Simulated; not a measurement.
TaRu: several calculations on one system

**1. Vibrations**

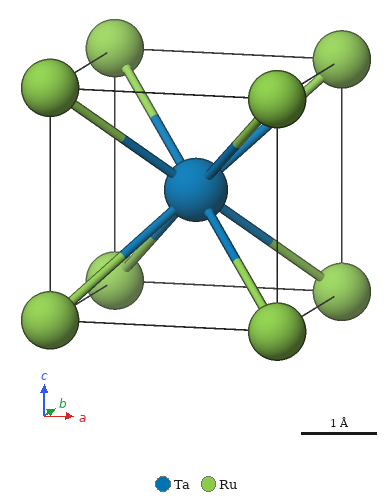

Phonons of solid TaRu, space group Pm-3m (No. 221), at the zone centre. The picture is a ball-and-stick view of the cell of the calculation, seen slightly off an axis.

Computed with an electronic-structure code, DFT PBE, scalar-relativistic, plane waves, PAW. (plane-wave cutoff 420 eV; k-point mesh 14 × 14 × 14; occupations fermi dirac; smearing width 0.15 eV; no spin polarisation)

The frequencies depend somewhat on the k-mesh and the smearing.

Which optical modes does it have, at what frequencies, and is it stable there?

Answer. The calculation's cell holds 2 atoms, so there are 3 optical modes, in 1 level. The optical modes span T₁u. No level is unstable.

```json
{"level": "1", "symmetry": "T₁u", "frequency (cm⁻¹)": "138", "activity": "infrared-active"}
```

In this calculation the crystal has no gap, so free carriers would screen its infrared response.

The modes drawn as arrows (one member of each degenerate set):

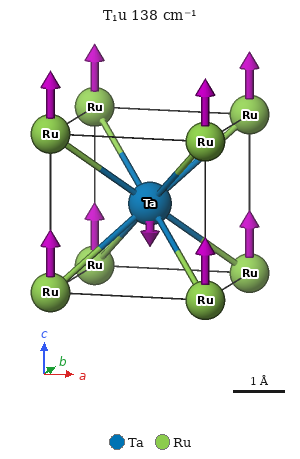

**2. Vibrations**

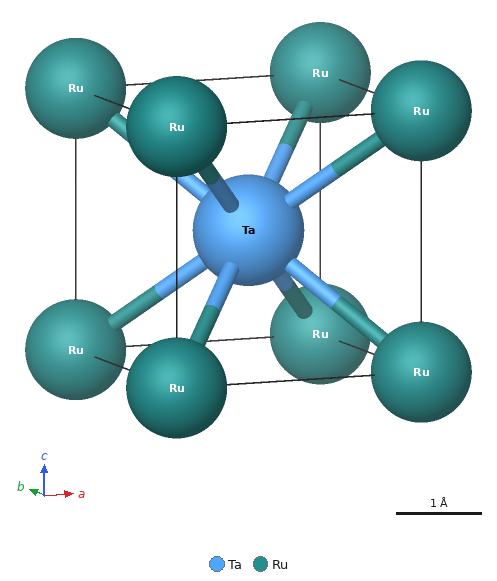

Lattice vibrations of crystalline TaRu, space group Pm-3m (No. 221), at the zone centre. The picture is a ball-and-stick view of the cell of the calculation, seen slightly off an axis.

All numbers below come from DFT PBEsol, scalar-relativistic, plane waves, PAW.

Input file:
```yaml
crystal:
  lattice:
    - [3.1420329215, 0.0, 0.0]
    - [0.0, 3.1420329215, 0.0]
    - [0.0, 0.0, 3.1420329215]
  atoms:
    - { symbol: Ta, position: [0.5, 0.5, 0.5] }
    - { symbol: Ru, position: [0.0, 0.0, 0.0] }
basis:
  ecutwfc: 420
kpoints:
  mp_grid: { grid: [14, 14, 14] }
hamiltonian:
  xc: pbesol
scf:
  occupations: { method: fermi_dirac, width: 0.15 }
output:
  eigenvalues: true
phonons:
  method: dfpt
  eigenvectors: true
```

Launched with:
```bash
dft run input.yaml --threads 1 --pin off --max-ram 3072MiB --backend cpu --events-out ev --progress --plain --runs-dir out
```

The frequencies depend somewhat on the k-mesh and the smearing.

Which optical modes does it have, at what frequencies, and is it stable there?

The calculation's cell holds 2 atoms, so there are 3 optical modes, in 1 level. The optical modes span T₁u. No level is unstable.

```csv
level,symmetry,frequency (cm⁻¹),activity
1,T₁u,146,infrared-active
```

In this calculation the crystal has no gap, so free carriers would screen its infrared response.

The displacement patterns (one member of each degenerate set):

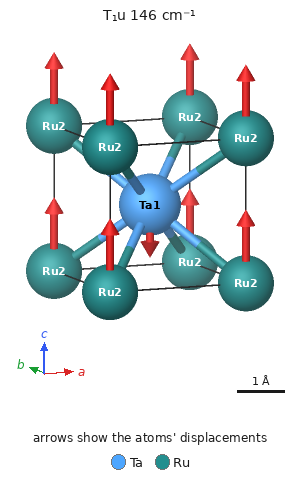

**3. One mode**

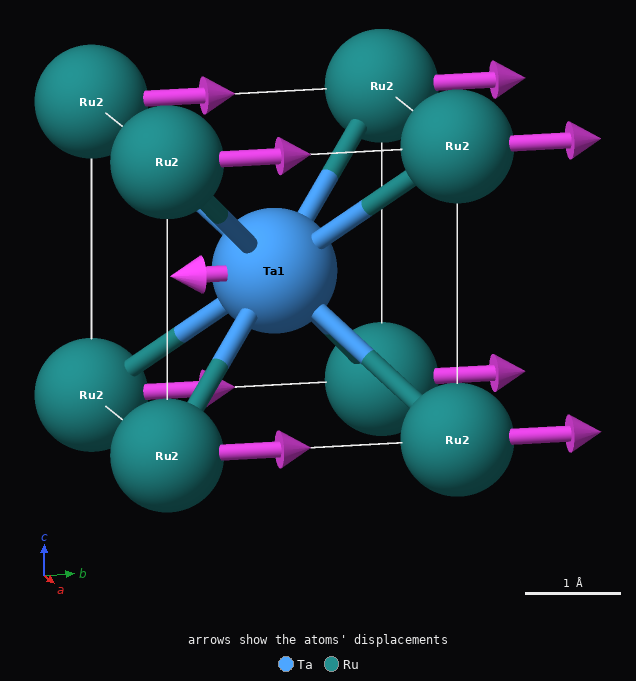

One vibrational mode of crystalline TaRu at the zone centre. The pink arrows give the relative displacements of the atoms. The picture is a ball-and-stick view of the cell of the calculation, seen slightly off an axis.

Method: DFT r2SCAN, scalar-relativistic, plane waves, PAW.

The input:
```yaml
crystal:
  lattice:
    - [3.1570106732, 0.0, 0.0]
    - [0.0, 3.1570106732, 0.0]
    - [0.0, 0.0, 3.1570106732]
  atoms:
    - { symbol: Ta, position: [0.5, 0.5, 0.5] }
    - { symbol: Ru, position: [0.0, 0.0, 0.0] }
basis:
  ecutwfc: 500
kpoints:
  mp_grid: { grid: [14, 14, 14] }
hamiltonian:
  xc: r2scan
scf:
  occupations: { method: fermi_dirac, width: 0.15 }
output:
  eigenvalues: true
phonons:
  method: dfpt
  eigenvectors: true
```

Launched with:
```bash
dft run input.yaml --threads 1 --pin off --max-ram 3072MiB --backend cpu --events-out ev --progress --plain --runs-dir out
```

The frequencies depend somewhat on the k-mesh and the smearing.

What mode is this, and where does it lie in the spectrum?

This is the T₁u mode (triply degenerate; one member of the set is drawn) at 144 cm⁻¹, the only optical level, infrared-active by symmetry. The Ru sublattice moves against the Ta sublattice, along b; the kinetic energy is shared as Ru 64 %, Ta 36 %. In this calculation the crystal has no gap, so free carriers would screen its infrared response.

Wall-clock times: PBEsol phonon run, 51 s on one thread of Intel Xeon Platinum 8175M (Skylake/Cascade Lake); PBE phonon run, 1.7 min on one thread of Intel Xeon at 2.5 GHz (Skylake/Cascade Lake); r2SCAN phonon run, 5.3 min on one thread of Intel Xeon at 2.5 GHz (Skylake/Cascade Lake). This isn't a like-for-like benchmark. The hosts were shared, so the times are rough. The program was a development build.
